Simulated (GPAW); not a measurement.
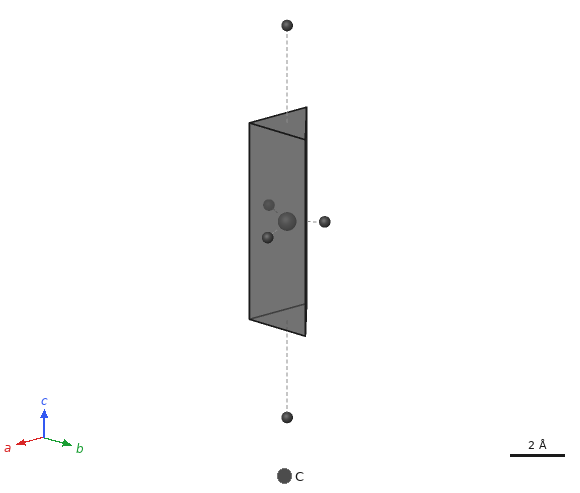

Voronoi–Dirichlet polyhedron, computed geometrically; every face belongs to one neighbour and no atomic radii are used. Central atom: C (2c) in C; faces take the colour of the neighbour behind them. Origin: a cell listed in the Materials Project, as set up for an electronic-structure calculation.

C, space group P6/mmm (No. 191), a = 2.456 Å, b = 2.456 Å, c = 8.524 Å, α = 90.00°, β = 90.00°, γ = 120.00°

| site | Wyckoff | x | y | z |
| --- | --- | --- | --- | --- |
| C | 2c | 0.6667 | 0.3333 | 0.0000 |

Which neighbours share a face with the central atom?

5 C (100 % of the solid angle).

How many faces does the cell have, and of which kinds?

5 faces, index ⟨2,3,0,0⟩: a trigonal prism.

Timing: the PBE single point behind this (2 atoms in its input) took 14 s on one thread of Arm Neoverse V2. The host was shared with other jobs.
